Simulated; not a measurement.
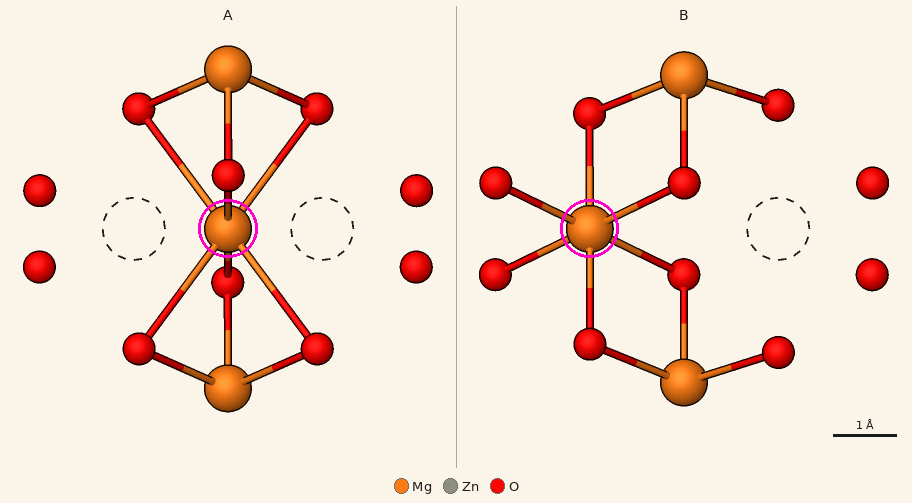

A vacancy jump of magnesium in Mg3ZnO4 (P4/mmm phase), in a cell of charge −2 (on a uniform background) with 15 atoms, whose images lie 4.3 Å apart. One frame is the relaxed vacancy; in the other the neighbouring Mg atom (ringed) was set half-way along its jump of 3.02 Å and all atoms were relaxed in the symmetry of that start. Dashed circles mark empty sites. The picture is a ball-and-stick view of the slice 3.8 Å thick through the jump, out to 3.9 Å from its middle, seen across the jump.

All numbers below come from DFT PBE, scalar-relativistic, plane waves, PAW. (plane-wave cutoff 420 eV; k-point mesh 6 × 6 × 4; occupations gaussian; smearing width 0.05 eV; no spin polarisation; atoms relaxed in a fixed cell; force threshold 0.02 eV/Å).

Which frame is the half-way one, and how far apart are the two in energy?

Frame A is the half-way start after relaxation. It lies 3.11 eV above the relaxed vacancy. The atom stays half-way, on the straight line. The symmetry of the start was kept and can hold it there, so for a path with one hump at the middle this is the barrier or an upper bound to it. There it has 2 O as nearest neighbours, the closest at 1.77 Å. The gap on the mesh is 1.47 eV with the relaxed vacancy and 1.55 eV half-way.

Limits of the set-up: the periodic images lie only 4.3 Å apart, so the values are limited by the cell's size; the cell is charged, on a uniform background, and energies carry no finite-size correction.

Of two of the runs behind this (PBE relaxation; inputs of 15 atoms), the shorter took 30 s of wall time and the longer 47 s, on 4 threads of Arm Neoverse V2. Launch command: `dft run input.yaml --threads 4 --pin off --max-ram 9216MiB --backend cpu --events-out ev --progress --plain --runs-dir out`. The hosts were shared, so the times are rough. The program was a development build.
